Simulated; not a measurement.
Cell and atoms:

```
CELL_PARAMETERS angstrom
3.15167 0.00000 0.00000
-1.57583 2.72942 0.00000
0.00000 0.00000 5.13800
ATOMIC_POSITIONS crystal
Ga 0.33333 0.66667 0.99930
Ga 0.66667 0.33333 0.49930
N 0.33333 0.66667 0.37570
N 0.66667 0.33333 0.87570
```

Interpret the file: composition, symmetry and coordination.

Answer. The solid is GaN. Space group P6_3mc (No. 186), lattice primitive hexagonal. Structure type: wurtzite. Atoms per cell: 4 (2 Ga, 2 N). Ga is linked to four N in a tetrahedral arrangement at 1.93 Å. N is coordinated by four Ga in a tetrahedral arrangement at 1.93 Å. The bonds build a three-dimensional framework.

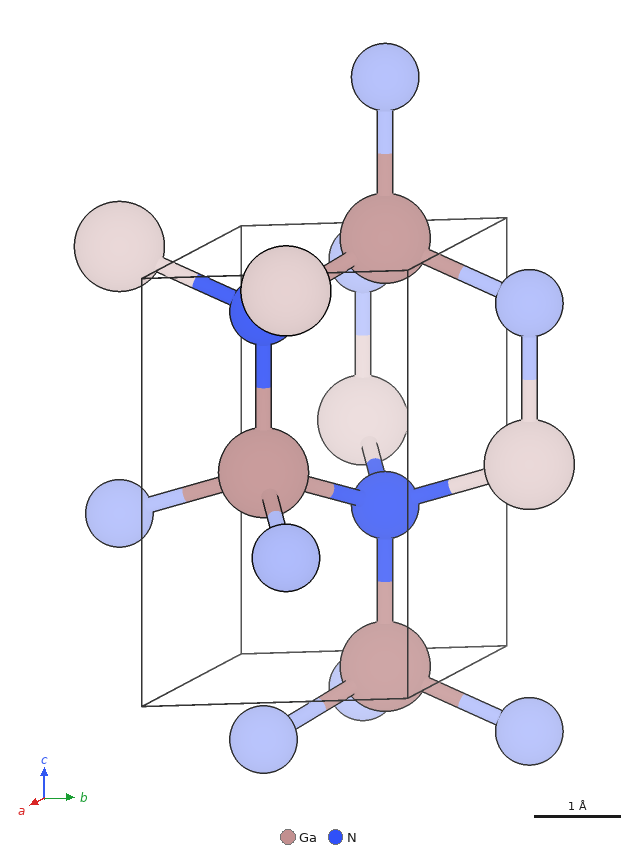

This ball-and-stick model is shown slightly off an axis. Atoms at the boundary of the conventional unit cell (the box) are drawn once for each face, edge or corner they touch. Outside the box, the atoms bonded to those within are drawn, in fainter colours.

Its origin is a structure as deposited in the Crystallography Open Database. The structure drawn was relaxed with DFT LDA, scalar-relativistic, plane waves, PAW.

The LDA cell relaxation behind this (4 atoms in its input) took 2.7 min (wall time) on one thread of Intel Xeon 6975P-C (Granite Rapids), with a peak memory of 0.59 GiB. The host was shared, so the time is rough. The program was a development build.
